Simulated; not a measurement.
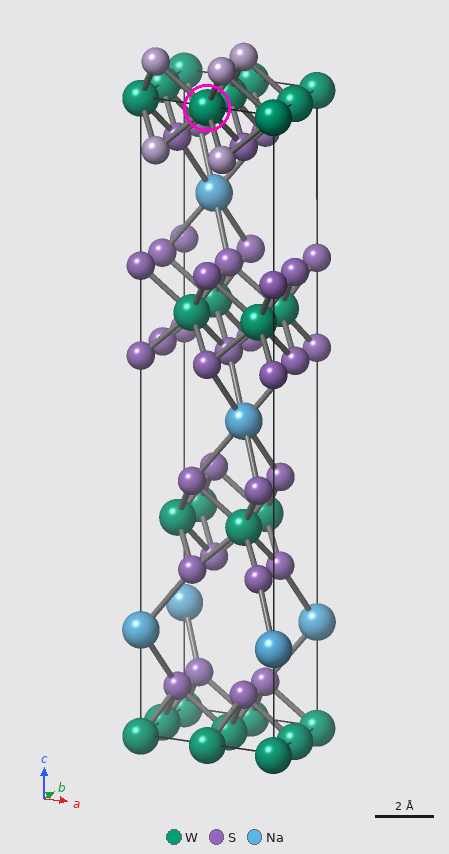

The crystal in a ball-and-stick representation, seen slightly off an axis. The drawn cell (a repeat of the simulation cell) is drawn as a box. The neighbours of the ringed atom that lie outside the box are added in fainter colours.

Treated as bonds: Na–S up to 3.52 Å, S–W up to 3.04 Å (cut-off distances).

The composition is NaW4S8.

### What lies around Na?

Six S at about 2.8 Å. Some metal-metal contacts may not be counted.

### What is the environment of the ringed atom?

It is a tungsten atom, bonded to six S in a trigonal prismatic arrangement at about 2.4 Å.

### Describe the connectivity.

With all bonds counted the structure is a three-dimensional framework. Leaving out the bonds to Na, what remains is WS2 layers parallel to (001).

The structure comes from a structure listed in the Materials Project, repeated into a supercell with a point defect put in. Later steps of the study changed the cell or its atoms. The atoms were relaxed in a fixed cell with the program, DFT PBE, scalar-relativistic, plane waves, PAW.

Time and hardware: the PBE relaxation behind this (13 atoms in its input) took 59 s of wall time on 4 threads of Intel Xeon at 2.5 GHz (Skylake/Cascade Lake), with a peak memory of 0.86 GiB. The host was shared with other jobs. The program was a development build.
